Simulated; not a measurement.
**CaC2: density, localisation and related maps**

```yaml
crystal:
  lattice:
    - [3.67345, 3.67345, 0.00000]
    - [0.00000, 0.00000, 6.39248]
    - [4.83349, -4.83349, 0.00000]
  atoms:
    - { symbol: Ca, position: [0.00000, 0.00000, 0.00000] }
    - { symbol: Ca, position: [0.00000, 0.50000, 0.50000] }
    - { symbol: Ca, position: [0.50000, 0.00000, 0.50000] }
    - { symbol: Ca, position: [0.50000, 0.50000, 0.00000] }
    - { symbol: C, position: [0.00000, 0.09791, 0.50000] }
    - { symbol: C, position: [0.00000, 0.59791, 0.00000] }
    - { symbol: C, position: [0.50000, 0.09791, 0.00000] }
    - { symbol: C, position: [0.50000, 0.59791, 0.50000] }
    - { symbol: C, position: [0.00000, 0.40209, 0.00000] }
    - { symbol: C, position: [0.00000, 0.90209, 0.50000] }
    - { symbol: C, position: [0.50000, 0.40209, 0.50000] }
    - { symbol: C, position: [0.50000, 0.90209, 0.00000] }
```

Space group Fmmm; a structure from a database of computed crystals, not necessarily the ambient phase; changed on purpose from its base cell (engineering shear strain xy -0.3000, equal normal strain along x and y +0.1000).

All numbers below come from DFT r2SCAN, scalar-relativistic, plane waves, PAW.

Core electrons are frozen (PAW), and the valence fields are smoothed inside the atomic spheres.

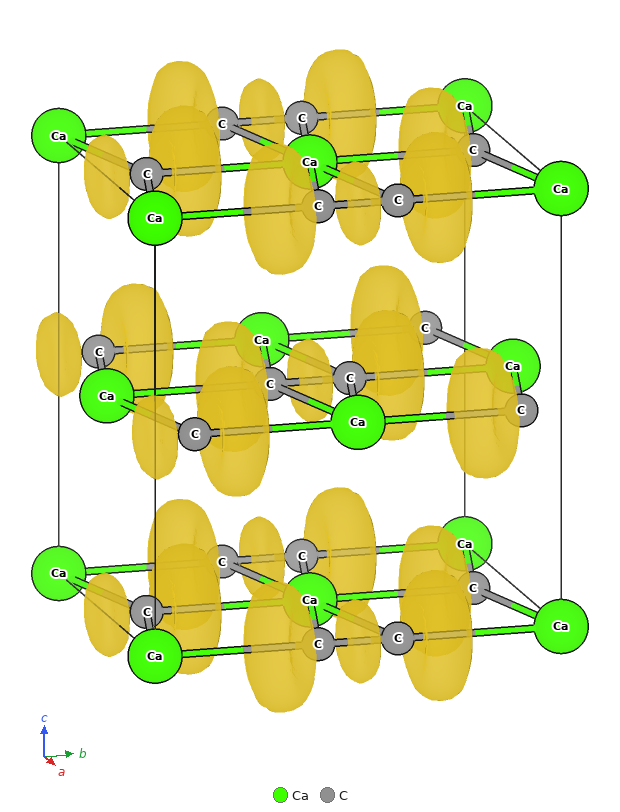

Figure 1. Isosurface of the electron localisation function at 0.8 (yellow), seen slightly off an axis. Only the valence region is drawn (cores and ρ < 0.01 e/Å³ removed). Sticks mark near contacts.

Identify the bonds, lone pairs and shells in this picture.

Answer. The ELF exceeds this value in four regions between bonded C–C atoms (shared pairs) and eight lobes of the valence shell of C pointing towards Ca, counted in one cell of 12 atoms. Regions shared between cells count once. Along the contacts the grid gives the following. C–C (1.25 Å): the ELF peaks at about 0.90 between the atoms (inside overlapping PAW spheres, so only a guide); a short, multiple covalent bond. Ca–C (2.57 Å): the ELF peaks at about 0.95 in the valence shell of C, 0.7 Å from its nucleus, and is about 0.20 at the midpoint (no shared electron pair shows on this line).

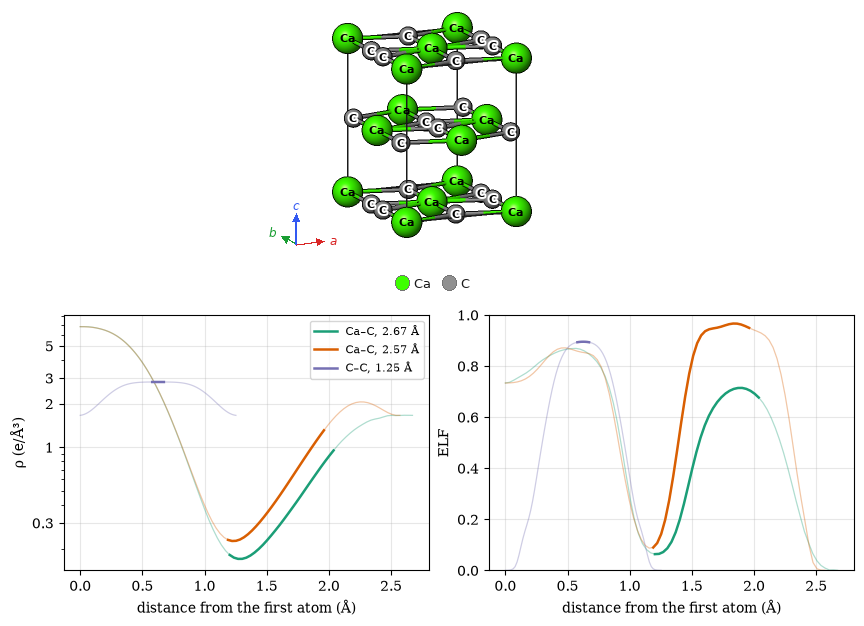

Figure 2. Valence charge density (pseudo) and electron localisation function along straight lines between neighbouring atoms. Thin, pale parts lie inside the atomic spheres. The structure is drawn too.

Compare the contacts.

Answer. Ca–C (2.67 Å): the density is about 0.17 e/Å³ at the midpoint; the ELF peaks at about 0.70 in the valence shell of C, 0.8 Å from its nucleus, and is about 0.10 at the midpoint; no localised pair shows between them.
Ca–C (2.57 Å): ρ at the midpoint is about 0.23 e/Å³; the ELF peaks at about 0.95 in the valence shell of C, 0.7 Å from its nucleus, and is about 0.20 at the midpoint (no shared electron pair shows on this line).
C–C (1.25 Å): ρ is about 2.8 e/Å³ halfway; the ELF peaks at about 0.90 between the atoms (inside overlapping PAW spheres, so only a guide); a short, multiple covalent bond.

Metal or insulator at this level of theory?

Answer. It is gapped, with a Kohn–Sham gap of 2.1 eV at the computed k-points, an upper bound to the gap of this method.

The r2SCAN single point behind this (3 atoms in its input) needed 28 s of wall time on one thread of Arm Neoverse V1, with a peak memory of 0.59 GiB. The command was `dft run input.yaml --threads 1 --pin off --max-ram 2048MiB --backend cpu --events-out ev --progress --plain --runs-dir out`. The host was shared with other jobs. The program was a development build.
